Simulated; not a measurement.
```cif
data_structure
_symmetry_space_group_name_H-M 'P 1'
_symmetry_Int_Tables_number 1
_cell_length_a 4.4676
_cell_length_b 4.4676
_cell_length_c 4.4676
_cell_angle_alpha 90.000
_cell_angle_beta 90.000
_cell_angle_gamma 90.000
_cell_volume 89.17
loop_
_atom_site_label
_atom_site_type_symbol
_atom_site_fract_x
_atom_site_fract_y
_atom_site_fract_z
_atom_site_occupancy
Al1 Al 0.00000 0.00000 0.00000 1
Ga1 Ga 0.50000 0.50000 0.00000 1
Ga2 Ga 0.50000 0.00000 0.52798 1
Ga3 Ga 0.00000 0.50000 0.47202 1
N1 N 0.74638 0.76368 0.24497 1
N2 N 0.76368 0.25362 0.75503 1
N3 N 0.23632 0.74638 0.75503 1
N4 N 0.25362 0.23632 0.24497 1
```

Space group P-4; a cell that goes back to a database of computed crystals (as listed there, or changed since), not necessarily the ambient phase; not relaxed (largest force 1.1 eV/Å).

These are results of DFT PBEsol, scalar-relativistic, plane waves, PAW, not measurements.

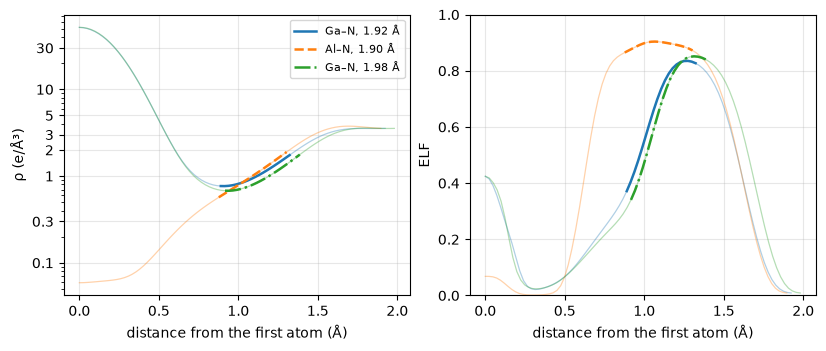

AlGa$_{3}$N$_{4}$. Valence pseudo-density and ELF along straight lines between neighbouring atoms. Thin, pale parts lie inside the atomic spheres.

The density is the valence pseudo-density of a PAW calculation; it isn't the true density close to the nuclei.

Q: What can be read from the curves?

A: Ga–N (1.92 Å): ρ at the midpoint is about 0.78 e/Å³; the ELF peaks at about 0.85 in the valence shell of N, 0.6 Å from its nucleus, and is about 0.50 at the midpoint.
Al–N (1.90 Å): the density is about 0.69 e/Å³ at the midpoint; the ELF peaks at about 0.90 between the atoms; a shared but strongly polarised pair.
Ga–N (1.98 Å): ρ at the midpoint is about 0.69 e/Å³; the ELF peaks at about 0.85 in the valence shell of N, 0.7 Å from its nucleus, and is about 0.45 at the midpoint.

A run of the PBEsol single point behind this (8 atoms in its input) took 9.6 s on 2 threads of Arm Neoverse V2, with a peak memory of 0.39 GiB. Command: `dft run input.yaml --threads 2 --pin off --max-ram 5120MiB --backend cpu --events-out ev --progress --plain --runs-dir out`. The host was shared with other jobs. The program was a development build.
